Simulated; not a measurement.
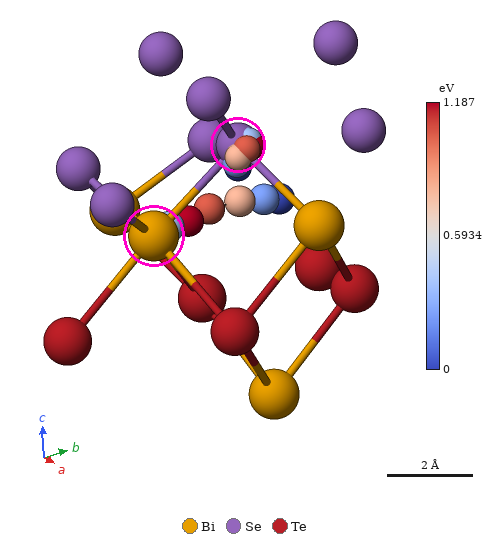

A nudged-elastic-band calculation for a defect cell of composition Bi₇Te₄Se₈ with a Bi vacancy (19 atoms in the cell). Images are numbered from 0 (start) to 6 (end). The start is drawn whole; smaller spheres mark the moving atoms (Bi, Se) in the later images, joined by lines and coloured by the energy of the image relative to the start. The picture is a ball-and-stick view of the atoms within 5.1 Å of the middle of the path, seen slightly off an axis. The atoms that move most are ringed. Bonds to atoms that aren't drawn are left out.

The calculation used DFT, PAW plane waves, PBE. Set-up: plane-wave cutoff 420 eV; k-point mesh 2 × 2 × 2; Fermi-Dirac smearing 0.1 eV; 5 movable images; climbing image; force threshold 0.1 eV/Å; iteration limit 40.

What moves, how far, and at what cost in energy?

A Bi atom travels furthest, 4.14 Å from end to end, along +b, on a path that bends up to 0.31 Å away from the straight line. At the highest image its nearest neighbour (Se) is 2.68 Å away, against 2.72 Å at the start, and the surrounding atoms stand up to 0.59 Å off the mean of their end positions. Breaking: Se–Se (2.38 → 3.37 Å). Forming: Se–Se (3.37 → 2.38 Å). The two ends have the same energy, and the highest point, image 2, lies 1.19 eV above the start. The band converged in 11 iterations. The largest component of the band force went from 16 to 0.087 eV/Å. The climbing image converged on the top of the path. Its curvatures weren't checked. The force threshold of 0.1 eV/Å is loose, so the barrier is approximate.

Limits of the set-up: the cell has an odd number of electrons but was run without spin polarisation; the k-point mesh may be coarse for a cell with partly filled bands; the periodic images lie only 8.3 Å apart, so the values are limited by the cell's size.

Time and hardware: the run behind this (19 atoms in its input) needed 6.9 min (wall time) on 4 threads of AMD EPYC 9R45 (Zen 5), with a peak memory of 4.9 GiB. Command: `dft run input.yaml --threads 4 --pin off --max-ram 8192MiB --backend cpu --events-out ev --progress --plain --runs-dir out`. The host was shared with other jobs. The program was a development build.
